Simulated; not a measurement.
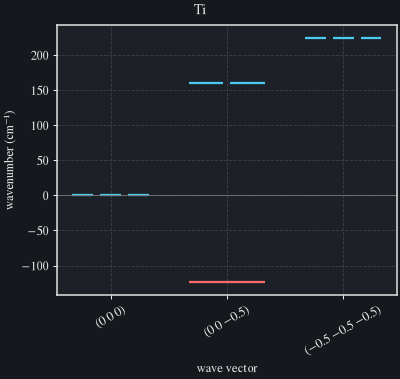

Method: harmonic phonon frequencies at the irreducible points of a q mesh with atoms at rest in the given cell, q in fractions of the reciprocal cell vectors, no long-range term at q = 0, imaginary frequencies are negative, the first points where there are many; plane waves with PAW datasets. Level: LDA, no spin polarisation.

| setting | value |
| --- | --- |
| wave cutoff | 420 eV |
| k mesh | 20×20×20 |
| occupations | Fermi–Dirac |
| smearing width | 0.15 eV |
| volume relative to the relaxed cell | 1.02 |
| phonon method | linear response |
| q mesh | 2×2×2 |

Starting cell:
```xyz
1
Lattice="-1.5975 1.5975 1.5975 1.5975 -1.5975 1.5975 1.5975 1.5975 -1.5975" Properties=species:S:1:pos:R:3 pbc="T T T"
Ti    0.0000    0.0000    0.0000
```

**Figure.** Phonon frequencies at several wave vectors (in fractions of the reciprocal vectors of the given cell) for Ti, space group Im-3m (No. 229). Imaginary frequencies are drawn as negative.

One mode is imaginary at (0 0 −0.5), the softest at 124.1i cm⁻¹, so the structure is dynamically unstable. The highest mode among the wave vectors computed lies at 224.9 cm⁻¹, at (−0.5 −0.5 −0.5).

Limits of the calculation: metal sensitive to the k mesh; vibrations at or below zero.

Input file:
```
crystal:
  lattice:
    - [-1.5975207214, 1.5975207214, 1.5975207214]
    - [1.5975207214, -1.5975207214, 1.5975207214]
    - [1.5975207214, 1.5975207214, -1.5975207214]
  atoms:
    - { symbol: Ti, position: [0.0, 0.0, 0.0] }
basis:
  ecutwfc: 420
kpoints:
  mp_grid: { grid: [20, 20, 20] }
hamiltonian:
  xc: lda
scf:
  occupations: { method: fermi_dirac, width: 0.15 }
output:
  eigenvalues: true
phonons:
  method: dfpt
  eigenvectors: true
  qmesh: [2, 2, 2]
  temperatures: { t_max: 1000, t_step: 100 }
  qpath:
    path:
      - [[0.0, 0.0, 0.0], [0.5, -0.5, 0.5], [0.0, 0.0, 0.5], [0.0, 0.0, 0.0], [0.25, 0.25, 0.25], [0.5, -0.5, 0.5]]
      - [[0.25, 0.25, 0.25], [0.0, 0.0, 0.5]]
    npoints: 8
```

Run as:
```bash
dft run input.yaml --threads 1 --pin off --max-ram 3072MiB --backend cpu --events-out ev --progress --plain --runs-dir out
```

The LDA phonon run behind this took 28 s of wall time on one thread of AMD EPYC 9R45 (Zen 5), with a peak memory of 1.2 GiB. The host was shared, so the time is rough. The program was a development build.
